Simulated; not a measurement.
# Calculations on MgSc

**1. Relaxation**

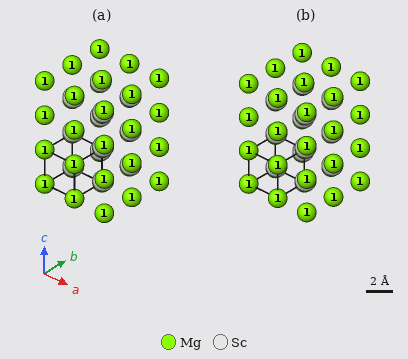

The structure of crystalline MgSc (set up in Pm-3m) before (left) and after (right) a relaxation, at one scale.

Style: spheres-only. Shown: the cell of the calculation, repeated 2 × 2 × 3 with one cell outlined, from a free direction.

Case: relaxed at 50 GPa.

Method: DFT r2SCAN, scalar-relativistic, plane waves, PAW.

Input file:
```yaml
crystal:
  lattice:
    - [3.1802704707, 0.0, 0.0]
    - [0.0, 3.1802704707, 0.0]
    - [0.0, 0.0, 3.1802704707]
  atoms:
    - { symbol: Mg, position: [0.0, 0.0, 0.0] }
    - { symbol: Sc, position: [0.5, 0.5, 0.5] }
basis:
  ecutwfc: 500
kpoints:
  mp_grid: { grid: [14, 14, 14] }
hamiltonian:
  xc: r2scan
scf:
  occupations: { method: gaussian, width: 0.1 }
output:
  forces: true
  stress: true
  eigenvalues: true
relax:
  adjacent_minimum: "off"
  f_tol: 0.008
  max_steps: 50
  cell: { stress_tol: 0.08, p_target: 50.0 }
```

Q: What changed between the two?

A: After 3 accepted moves (4 points after the start) the energy has risen by 338 meV per atom. With the target pressure of 50 GPa, the enthalpy E + pV changes by −58.1 meV per atom. All forces vanish by symmetry, so only the cell relaxes. The pressure goes from 36.04 to 49.97 GPa. The SCF was repeated once at an unchanged geometry on a basis and grid sized afresh for the cell, which shifted the energy by 0.7 meV per atom at most. The atoms keep their places relative to the cell (all moves are under 0.005 Å). The volume changes by −7.9 %, with a = b = c 3.180 → 3.094 Å (−2.7 %). Among the contacts that change: Sc2–Sc2 3.180 → 3.094 Å, Mg1–Sc2 2.754 → 2.680 Å. The space group stays Pm-3m (No. 221). The run took about 40 core-seconds on a shared host.

**2. Relaxation**

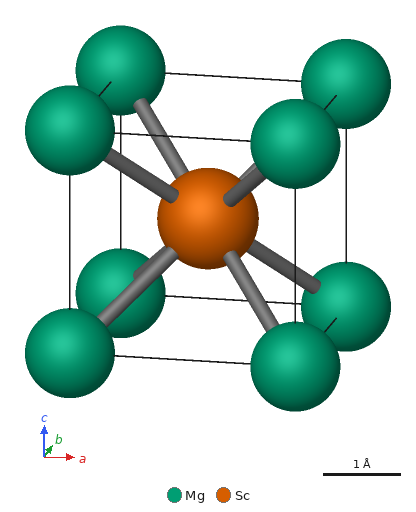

This is the input geometry for a relaxation of crystalline MgSc (set up in Pm-3m). Style: ball-and-stick. Shown: the cell of the calculation, slightly off an axis.

Case: relaxed at 90 GPa.

All numbers below come from DFT r2SCAN, scalar-relativistic, plane waves, PAW.

Input
```yaml
crystal:
  lattice:
    - [3.0128807503, 0.0, 0.0]
    - [0.0, 3.0128807503, 0.0]
    - [0.0, 0.0, 3.0128807503]
  atoms:
    - { symbol: Mg, position: [0.0, 0.0, 0.0] }
    - { symbol: Sc, position: [0.5, 0.5, 0.5] }
basis:
  ecutwfc: 500
kpoints:
  mp_grid: { grid: [14, 14, 14] }
hamiltonian:
  xc: r2scan
scf:
  occupations: { method: gaussian, width: 0.1 }
output:
  forces: true
  stress: true
  eigenvalues: true
relax:
  adjacent_minimum: "off"
  f_tol: 0.008
  max_steps: 50
  cell: { stress_tol: 0.08, p_target: 90.0 }
```

Question: Where does the relaxation end?

Answer: Over 3 accepted moves (4 points after the start) the energy rises by 1.157 eV per cell of the calculation. With the target pressure of 90 GPa, the enthalpy E + pV changes by −0.182 eV per cell of the calculation. All forces vanish by symmetry, so only the cell relaxes. Pressure: 66.72 GPa at the start and 89.96 GPa at the end. At 1 point the geometry stayed and the basis and grid were re-selected for the new cell (energy shift of 1.5 meV per cell of the calculation at most each time). The atoms keep their places relative to the cell (all moves are under 0.005 Å). The drawn cell changes as follows: a = b = c 3.013 → 2.923 Å (−3.0 %); the volume changes by −8.7 %. Among the contacts that change: Sc2–Sc2 3.013 → 2.923 Å, Mg1–Sc2 2.609 → 2.531 Å. The space group stays Pm-3m (No. 221). The run took roughly 40 core-seconds on a shared host.

The end point in the same view:

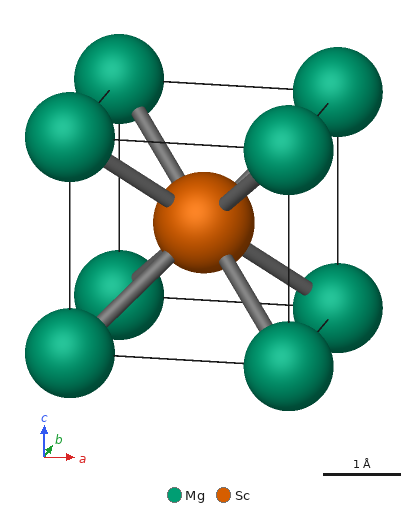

**3. Series**

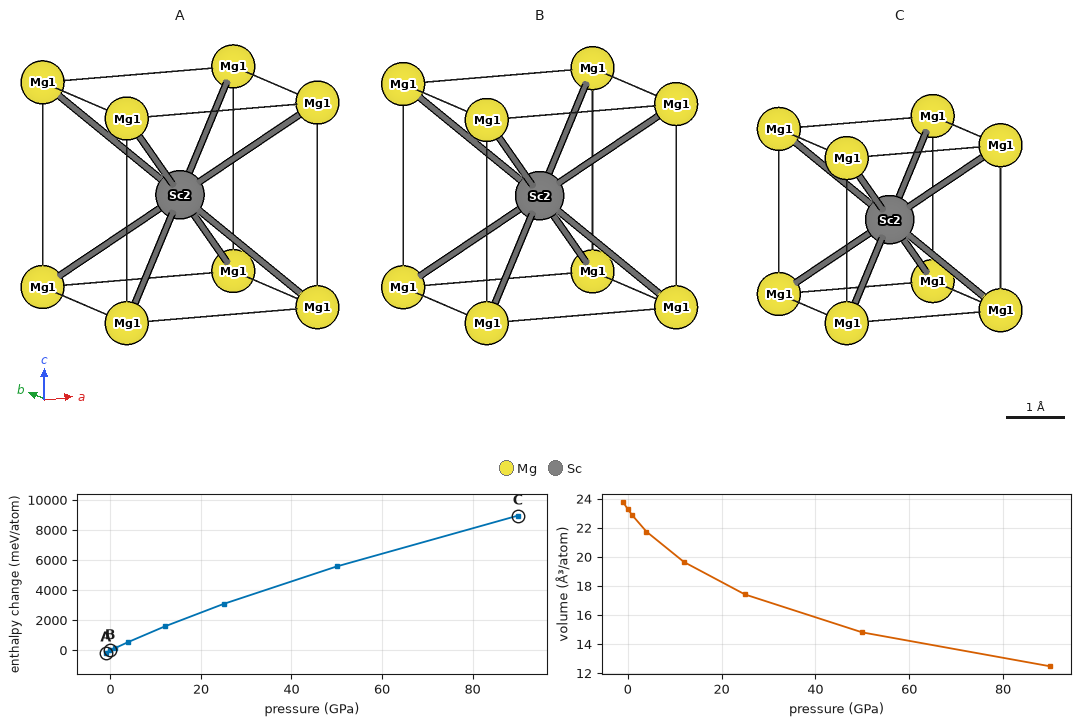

Members of a series of calculations on solid MgSc (set up in Pm-3m), marked on the first curve. A ball-and-stick model of the cell of the calculation, seen slightly off an axis.

The calculation used DFT r2SCAN, scalar-relativistic, plane waves, PAW. Settings: plane-wave cutoff 500 eV; occupations gaussian; smearing width 0.1 eV; no spin polarisation. The k-mesh is chosen for each cell (12×12×12, 14×14×14).

Q: How does the crystal respond to pressure?

A: The structure is relaxed at several pressures. A (pressure −1.0 GPa): enthalpy change −147 meV/atom, volume 23.79 Å³ per atom. B (pressure 0.0 GPa): enthalpy change 0.0 meV/atom, volume 23.30 Å³ per atom. C (pressure 90.0 GPa): enthalpy change 8962 meV/atom, volume 12.48 Å³ per atom. The rest compares A with C. The drawn cell changes as follows: a = b = c 3.623 → 2.923 Å (−19.3 %); the volume changes by −47.5 %. Among the bonded contacts that change: Mg–Sc 3.138 → 2.531 Å.
